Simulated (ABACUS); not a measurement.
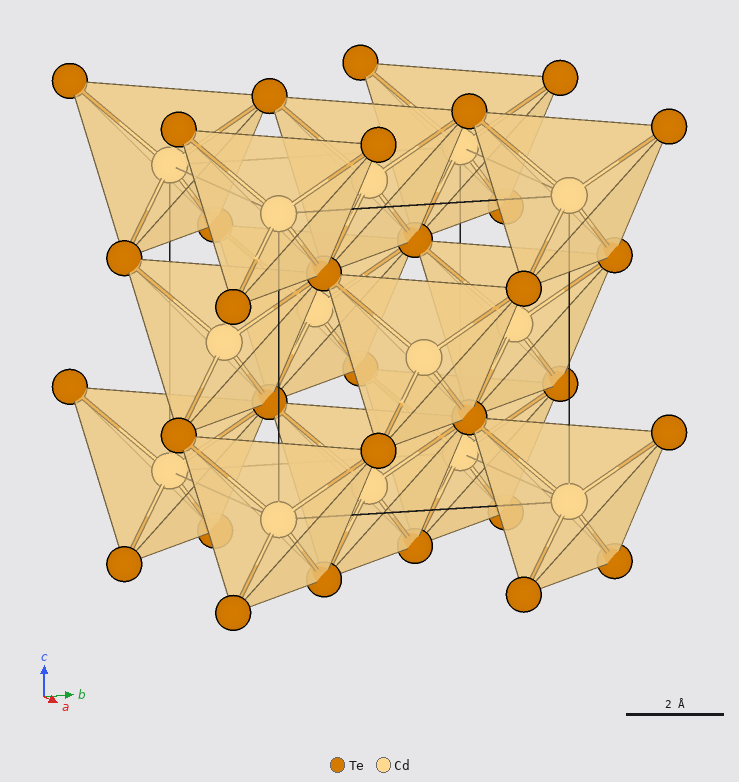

**Figure 1.** The structure as given in the input (polyhedral view of the cell 4 times as large as that of the calculation, set on its symmetry axes, seen slightly off an axis; polyhedra are completed across the faces of the cell).

**Run report: CdTe, band-structure run**

CdTe (2 atoms in the cell), computed with Kohn-Sham DFT of a periodic cell, r2SCAN, SG15 ONCV 1.2 PBE, no spin polarisation (ABACUS 3.10.1).

The structure derives from an entry of the Crystallography Open Database. It belongs to a series of runs on one base structure; here: bands on the converged density.

What the program printed:
```
ABACUS v3.10.1

               Atomic-orbital Based Ab-initio Computation at UStc

 ------------------------------------------------------------------------------------

 READING GENERAL INFORMATION
                           global_out_dir = OUT.CdTe/
                           global_in_card = INPUT
                               pseudo_dir = ./
                              orbital_dir = ./
                                    DSIZE = 4
                                    GSIZE = 1

 READING UNITCELL INFORMATION
                                    ntype = 2
                  lattice constant (Bohr) = 1.88973
              lattice constant (Angstrom) = 1

 READING ATOM TYPE 1
                               atom label = Te
                      L=0, number of zeta = 2
                      L=1, number of zeta = 2
                      L=2, number of zeta = 2
             number of atom for this type = 1

 READING ATOM TYPE 2
                               atom label = Cd
                      L=0, number of zeta = 3
                      L=1, number of zeta = 2
                      L=2, number of zeta = 2
                      L=3, number of zeta = 1
             number of atom for this type = 1

                        TOTAL ATOM NUMBER = 2
DIRECT COORDINATES
    atom                   x                   y                   z     mag                  vx                  vy                  vz
taud_Te1            0.7500000000        0.7500000000        0.7500000000  0.0000        0.0000000000        0.0000000000        0.0000000000
taud_Cd1            0.0000000000        0.0000000000        0.0000000000  0.0000        0.0000000000        0.0000000000        0.0000000000

                          Volume (Bohr^3) = 444.335
                             Volume (A^3) = 65.8436

 Lattice vectors: (Cartesian coordinate: in unit of a_0)
                   +0              +3.205              +3.205
               +3.205                  +0              +3.205
               +3.205              +3.205                  +0
 Reciprocal vectors: (Cartesian coordinate: in unit of 2 pi/a_0)
            -0.156006           +0.156006           +0.156006
            +0.156006           -0.156006           +0.156006
            +0.156006           +0.156006           -0.156006
 The esolver type has been set to : ksdft_lcao

                PAO radial cut off (Bohr) = 10

 Read in pseudopotential file is Te_ONCV_PBE-1.2.upf
                     pseudopotential type = NC
          exchange-correlation functional = PBE
                 nonlocal core correction = 0
                        valence electrons = 16
                                     lmax = 2
                           number of zeta = 0
                     number of projectors = 6
                           L of projector = 0
                           L of projector = 0
                           L of projector = 1
                           L of projector = 1
                           L of projector = 2
                           L of projector = 2
 XC functional updated to : MGGA_X_R2SCAN+MGGA_C_R2SCAN
          exchange-correlation functional = MGGA_X_R2SCAN+MGGA_C_R2SCAN
                PAO radial cut off (Bohr) = 10

 Read in pseudopotential file is Cd_ONCV_PBE-1.2.upf
                     pseudopotential type = NC
          exchange-correlation functional = PBE
                 nonlocal core correction = 0
                        valence electrons = 20
                                     lmax = 2
                           number of zeta = 0
                     number of projectors = 6
                           L of projector = 0
                           L of projector = 0
                           L of projector = 1
                           L of projector = 1
                           L of projector = 2
                           L of projector = 2
 XC functional updated to : MGGA_X_R2SCAN+MGGA_C_R2SCAN
          exchange-correlation functional = MGGA_X_R2SCAN+MGGA_C_R2SCAN
     initial pseudo atomic orbital number = 0

 SETUP THE ELECTRONS NUMBER
            electron number of element Te = 16
      total electron number of element Te = 16
            electron number of element Cd = 20
      total electron number of element Cd = 20
            AUTOSET number of electrons:  = 36
                           occupied bands = 18
                                   NLOCAL = 44
                                   NBANDS = 28
                                   NBANDS = 28
                                   NLOCAL = 44

%%%%%%%%%%%%%%%%%%%%%%%%%%%%%%%%%%%%%%%%%%%%%%%%%%%%%%%%%%%%%%%%%%%%%%%%%%%%%%%%%%%%%%%%%%%%%%%%%%%%%%%%%%
 Warning: the number of valence electrons in pseudopotential > 6 for Te: [Kr] 4d10 5s2 5p4
 Warning: the number of valence electrons in pseudopotential > 12 for Cd: [Kr] 4d10 5s2
 Pseudopotentials with additional electrons can yield (more) accurate outcomes, but may be less efficient.
 If you're confident that your chosen pseudopotential is appropriate, you can safely ignore this warning.
%%%%%%%%%%%%%%%%%%%%%%%%%%%%%%%%%%%%%%%%%%%%%%%%%%%%%%%%%%%%%%%%%%%%%%%%%%%%%%%%%%%%%%%%%%%%%%%%%%%%%%%%%%

 SETUP THE PLANE WAVE BASIS
 energy cutoff for charge/potential (unit:Ry) = 412
            fft grid for charge/potential = [ 60, 60, 60 ]
                        fft grid division = [ 3, 3, 3 ]
        big fft grid for charge/potential = [ 20, 20, 20 ]
                                     nbxx = 2000
                                     nrxx = 54000

 SETUP PLANE WAVES FOR CHARGE/POTENTIAL
                    number of plane waves = 62847
                         number of sticks = 2077

 PARALLEL PW FOR CHARGE/POTENTIAL
     PROC   COLUMNS(POT)             PW
        1            519          15711
        2            520          15714
        3            519          15712
        4            519          15710
 --------------- sum -------------------
        4           2077          62847
                            number of |g| = 510
                                  max |g| = 37.2614
                                  min |g| = 0.194704

----------- Double Check Mixing Parameters Begin ------------
mixing_type: broyden
mixing_beta: 0.7
mixing_gg0: 1
mixing_gg0_min: 0.1
mixing_ndim: 8
----------- Double Check Mixing Parameters End ------------

 SETUP K-POINTS
                                    nspin = 1
                                   nkstot = 102
K-POINTS DIRECT COORDINATES
 KPOINTS    DIRECT_X    DIRECT_Y    DIRECT_Z  WEIGHT
       1  0.00000000  0.00000000  0.00000000  1.0000
       2  0.05000000  0.00000000  0.05000000  1.0000
       3  0.10000000  0.00000000  0.10000000  1.0000
       4  0.15000000  0.00000000  0.15000000  1.0000
       5  0.20000000  0.00000000  0.20000000  1.0000
       6  0.25000000  0.00000000  0.25000000  1.0000
       7  0.30000000  0.00000000  0.30000000  1.0000
       8  0.35000000  0.00000000  0.35000000  1.0000
       9  0.40000000  0.00000000  0.40000000  1.0000
      10  0.45000000  0.00000000  0.45000000  1.0000
      11  0.50000000  0.00000000  0.50000000  1.0000
      12  0.50000000  0.02500000  0.52500000  1.0000
      13  0.50000000  0.05000000  0.55000000  1.0000
      14  0.50000000  0.07500000  0.57500000  1.0000
      15  0.50000000  0.10000000  0.60000000  1.0000
      16  0.50000000  0.12500000  0.62500000  1.0000
      17  0.50000000  0.15000000  0.65000000  1.0000
      18  0.50000000  0.17500000  0.67500000  1.0000
      19  0.50000000  0.20000000  0.70000000  1.0000
      20  0.50000000  0.22500000  0.72500000  1.0000
      21  0.50000000  0.25000000  0.75000000  1.0000
      22  0.48750000  0.26250000  0.75000000  1.0000
      23  0.47500000  0.27500000  0.75000000  1.0000
      24  0.46250000  0.28750000  0.75000000  1.0000
      25  0.45000000  0.30000000  0.75000000  1.0000
      26  0.43750000  0.31250000  0.75000000  1.0000
      27  0.42500000  0.32500000  0.75000000  1.0000
      28  0.41250000  0.33750000  0.75000000  1.0000
      29  0.40000000  0.35000000  0.75000000  1.0000
      30  0.38750000  0.36250000  0.75000000  1.0000
[... 72 further k points ...]

           k-point number in this process = 102
       minimum distributed K point number = 102

[... K-POINTS CARTESIAN COORDINATES: 102 rows ...]

[... K-POINTS DIRECT COORDINATES: 102 rows ...]

 SETUP PLANE WAVES FOR WAVE FUNCTIONS
     energy cutoff for wavefunc (unit:Ry) = 103
              fft grid for wave functions = [ 60, 60, 60 ]
                    number of plane waves = 9305
                         number of sticks = 583

 PARALLEL PW FOR WAVE FUNCTIONS
     PROC   COLUMNS(POT)             PW
        1            145           2325
        2            146           2327
        3            146           2327
        4            146           2326
 --------------- sum -------------------
        4            583           9305

 SET NONLOCAL PSEUDOPOTENTIAL PROJECTORS
 SET NONLOCAL PSEUDOPOTENTIAL PROJECTORS
 max number of nonlocal projetors among all species is 6

 -------------------------------------------
 NONSELF-CONSISTENT
 -------------------------------------------

 SETUP SEARCHING RADIUS FOR PROGRAM TO SEARCH ADJACENT ATOMS
                  longest orb rcut (Bohr) = 8
   longest nonlocal projector rcut (Bohr) = 3.2
                     search radius (Bohr) = 22.4
              searching radius is (Bohr)) = 22.4
         searching radius unit is (Bohr)) = 1.89
                         PeriodicBoundary = 1
                        Radius(unit:lat0) = 11.9
                                   glayer = [ 5, 5, 5 ]
                             glayer_minus = [ 4, 4, 4 ]

Find the coordinate range of the input atom(unit:lat0).
                                  min_tau = [ -25.6, -25.6, -25.6 ]
                                  max_tau = [ 30.4, 30.4, 30.4 ]
                                BoxNumber = [ 9, 9, 9 ]

 SETUP EXTENDED REAL SPACE GRID FOR GRID INTEGRATION
                          real space grid = [ 60, 60, 60 ]
                 big cell numbers in grid = [ 20, 20, 20 ]
             meshcell numbers in big cell = [ 3, 3, 3 ]
                        extended fft grid = [ 23, 23, 23 ]
                dimension of extened grid = [ 67, 67, 67 ]
                            UnitCellTotal = 125
              Atom number in sub-FFT-grid = 2
    Local orbitals number in sub-FFT-grid = 44
                                ParaV.nnr = 35662
                                 init_chg = file
 try to read charge from file
 Read in the charge density: OUT.CdTe//CdTe-CHARGE-DENSITY.restart
 try to read kinetic energy density from file
 Read in the kinetic energy density: OUT.CdTe//CdTe-TAU-DENSITY.restart

 LCAO ALGORITHM --------------- ION=   1  ELEC=   1--------------------------------
[... levels at 102 k points of this process ...]

 Density error is 0.00000000000
----------------------------------------------------------
     Energy           Rydberg                 eV
----------------------------------------------------------
 E_KohnSham     -484.8679037225      -6596.9662679418
 E_KS(sigma->0) -484.8679037094      -6596.9662677631
 E_Harris       -484.8679037225      -6596.9662679418
 E_band         -56.1509252952       -763.9725319875
 E_one_elec     -303.9301789724      -4135.1822281848
 E_Hartree      155.2465593263       2112.2378017328
 E_xc           -45.5158656683       -619.2751224915
 E_Ewald        -290.6684183818      -3954.7467186408
 E_entropy(-TS) -0.0000000263        -0.0000003574
 E_descf        0.0000000000         0.0000000000
 E_exx          0.0000000000         0.0000000000
 E_Fermi        0.6873855078         9.3523596288
----------------------------------------------------------

 charge density convergence is achieved
 final etot is -6596.9662679 eV
 EFERMI = 9.3523596288 eV

 STATE ENERGY(eV) AND OCCUPATIONS    NSPIN == 1
 1/102 kpoint (Cartesian) = 0.0000 0.0000 0.0000 (1950 pws)
       1       -96.4959      0.0196078
       2       -56.5027      0.0196078
       3       -56.5027      0.0196078
       4       -56.5027      0.0196078
       5       -26.7834      0.0196078
       6       -26.7834      0.0196078
       7       -26.7834      0.0196078
       8       -26.7649      0.0196078
       9       -26.7649      0.0196078
      10       -3.19420      0.0196078
      11      0.0313310      0.0196078
      12      0.0313310      0.0196078
      13      0.0313310      0.0196078
      14       0.335741      0.0196078
      15       0.335741      0.0196078
      16        8.67849      0.0196078
      17        8.67849      0.0196078
      18        8.67849      0.0196078
      19        9.94935    1.27948e-07
      20        14.0479    3.21507e-43
      21        14.0479    3.21507e-43
      22        14.0479    3.21507e-43
      23        17.8348    4.12221e-76
      24        19.0859    5.59640e-87
      25        19.0859    5.59640e-87
      26        22.2993        0.00000
      27        22.2993        0.00000
      28        22.2993        0.00000

 2/102 kpoint (Cartesian) = 0.0000 0.015601 0.0000 (1954 pws)
       1       -96.4959      0.0196078
       2       -56.5027      0.0196078
       3       -56.5027      0.0196078
       4       -56.5027      0.0196078
       5       -26.7835      0.0196078
       6       -26.7835      0.0196078
       7       -26.7835      0.0196078
       8       -26.7649      0.0196078
       9       -26.7649      0.0196078
      10       -3.18014      0.0196078
      11      0.0356485      0.0196078
      12      0.0356485      0.0196078
      13      0.0391009      0.0196078
      14       0.334363      0.0196078
      15       0.336786      0.0196078
      16        8.36395      0.0196078
      17        8.60962      0.0196078
      18        8.60962      0.0196078
      19        10.2727    1.98826e-10
      20        13.9128    4.79470e-42
      21        14.1483    4.31766e-44
      22        14.1483    4.31766e-44
      23        18.0000    1.51456e-77
      24        18.8056    1.52399e-84
      25        19.1103    3.43709e-87
      26        22.3329        0.00000
      27        22.3329        0.00000
      28        22.5790        0.00000

 3/102 kpoint (Cartesian) = 0.0000 0.031201 0.0000 (1956 pws)
       1       -96.4959      0.0196078
       2       -56.5028      0.0196078
       3       -56.5028      0.0196078
       4       -56.5027      0.0196078
       5       -26.7836      0.0196078
       6       -26.7835      0.0196078
       7       -26.7835      0.0196078
       8       -26.7649      0.0196078
       9       -26.7648      0.0196078
      10       -3.13921      0.0196078
      11      0.0483228      0.0196078
      12      0.0483228      0.0196078
      13      0.0629014      0.0196078
      14       0.330768      0.0196078
      15       0.339797      0.0196078
      16        7.78158      0.0196078
      17        8.42057      0.0196078
      18        8.42057      0.0196078
      19        10.8722    1.23458e-15
      20        13.5800    3.72669e-39
      21        14.4350    1.39617e-46
      22        14.4350    1.39617e-46
      23        18.1599    6.17768e-79
      24        18.4795    1.03635e-81
      25        19.1834    7.96058e-88
      26        22.4683        0.00000
      27        22.4683        0.00000
      28        23.1790        0.00000

 4/102 kpoint (Cartesian) = 0.0000 0.046802 0.0000 (1961 pws)
       1       -96.4959      0.0196078
       2       -56.5028      0.0196078
       3       -56.5028      0.0196078
       4       -56.5028      0.0196078
       5       -26.7838      0.0196078
       6       -26.7835      0.0196078
       7       -26.7835      0.0196078
       8       -26.7649      0.0196078
       9       -26.7646      0.0196078
      10       -3.07515      0.0196078
      11      0.0684845      0.0196078
      12      0.0684845      0.0196078
      13       0.103463      0.0196078
      14       0.327113      0.0196078
      15       0.344428      0.0196078
      16        7.16067      0.0196078
      17        8.15245      0.0196078
      18        8.15245      0.0196078
      19        11.4842    5.95852e-21
      20        13.1863    9.80724e-36
      21        14.8726    2.21073e-50
      22        14.8726    2.21073e-50
      23        17.4802    4.95506e-73
      24        19.1569    1.35280e-87
      25        19.3052    6.96978e-89
      26        22.7658        0.00000
      27        22.7658        0.00000
      28        23.8282        0.00000

 5/102 kpoint (Cartesian) = 0.0000 0.062402 0.0000 (1967 pws)
       1       -96.4959      0.0196078
       2       -56.5028      0.0196078
       3       -56.5028      0.0196078
       4       -56.5028      0.0196078
       5       -26.7841      0.0196078
       6       -26.7834      0.0196078
       7       -26.7834      0.0196078
       8       -26.7650      0.0196078
       9       -26.7645      0.0196078
      10       -2.99419      0.0196078
      11      0.0946301      0.0196078
      12      0.0946301      0.0196078
      13       0.157999      0.0196078
      14       0.330230      0.0196078
      15       0.350170      0.0196078
      16        6.54929      0.0196078
      17        7.84927      0.0196078
      18        7.84927      0.0196078
      19        11.9765    3.15703e-25
      20        12.8497    8.22247e-33
      21        15.4209    3.81464e-55
      22        15.4209    3.81464e-55
      23        16.9175    3.82311e-68
      24        19.4748        0.00000
      25        20.0178        0.00000
      26        23.2550        0.00000
      27        23.2550        0.00000
      28        24.4740        0.00000

 6/102 kpoint (Cartesian) = 0.0000 0.078003 0.0000 (1980 pws)
       1       -96.4959      0.0196078
       2       -56.5028      0.0196078
       3       -56.5028      0.0196078
       4       -56.5028      0.0196078
       5       -26.7844      0.0196078
       6       -26.7833      0.0196078
       7       -26.7833      0.0196078
       8       -26.7650      0.0196078
       9       -26.7643      0.0196078
      10       -2.90455      0.0196078
      11       0.124620      0.0196078
      12       0.124620      0.0196078
      13       0.207936      0.0196078
      14       0.356426      0.0196078
      15       0.362429      0.0196078
      16        5.96479      0.0196078
      17        7.54648      0.0196078
      18        7.54648      0.0196078
      19        12.1530    9.25318e-27
      20        12.7020    1.57697e-31
      21        16.0470    1.39279e-60
      22        16.0470    1.39279e-60
      23        16.6437    9.13333e-66
      24        19.6899        0.00000
      25        21.0125        0.00000
      26        23.9150        0.00000
      27        23.9150        0.00000
      28        25.1741        0.00000

[... levels at 96 further k points ...]

 --------------------------------------------
 !FINAL_ETOT_IS -6596.966267941775 eV
 --------------------------------------------

 Output bands in file: OUT.CdTe/BANDS_1.dat
```

The run was set up as follows.

Input:
```
INPUT_PARAMETERS
suffix              CdTe
calculation         nscf
basis_type          lcao
pseudo_dir          ./
orbital_dir         ./
symmetry            -1
dft_functional      MGGA_X_R2SCAN+MGGA_C_R2SCAN
ecutwfc             103.0
pseudo_rcut         10
nspin               1
nbands              28
ks_solver           genelpa
smearing_method     fd
smearing_sigma      0.00367493
scf_thr             1e-07
scf_nmax            100
mixing_type         broyden
mixing_beta         0.7
mixing_tau          1
init_chg            file
out_band            1
```

File STRU:
```
ATOMIC_SPECIES
Te 127.6000 Te_ONCV_PBE-1.2.upf
Cd 112.4140 Cd_ONCV_PBE-1.2.upf

NUMERICAL_ORBITAL
Te_confined-atom_8au_2s2p2d.orb
Cd_confined-atom_7au_3s2p2d1f.orb

LATTICE_CONSTANT
1.8897261246

LATTICE_VECTORS
0.0000000000 3.2050000000 3.2050000000
3.2050000000 0.0000000000 3.2050000000
3.2050000000 3.2050000000 0.0000000000

ATOMIC_POSITIONS
Direct

Te
0.0
1
0.7500000000 0.7500000000 0.7500000000 1 1 1

Cd
0.0
1
0.0000000000 0.0000000000 0.0000000000 1 1 1
```

File KPT:
```
K_POINTS
12
Line
0.00000000 0.00000000 0.00000000 10 // G
0.50000000 0.00000000 0.50000000 10 // X
0.50000000 0.25000000 0.75000000 10 // W
0.37500000 0.37500000 0.75000000 10 // K
0.00000000 0.00000000 0.00000000 10 // G
0.50000000 0.50000000 0.50000000 10 // L
0.62500000 0.25000000 0.62500000 10 // U
0.50000000 0.25000000 0.75000000 10 // W
0.50000000 0.50000000 0.50000000 10 // L
0.37500000 0.37500000 0.75000000 1 // K
0.62500000 0.25000000 0.62500000 10 // U
0.50000000 0.00000000 0.50000000 1 // X
```

Launch command:
```bash
OMP_NUM_THREADS=1 mpirun -np 4 abacus > log
```

Summary:

```tsv
quantity	value
outcome	converged
space group (tolerance 0.01 Å)	F-43m (216)
electrons treated	36
Fermi energy of the self-consistent step	9.342 eV
gap on the band path	1.27 eV
hardware	4 threads of AMD EPYC (Zen 3), 16 GiB of memory available, shared host
wall time	4.1 s (CPU time 12 s)
peak memory	0.48 GiB
```

Points of doubt noted for this run: home made orbitals.
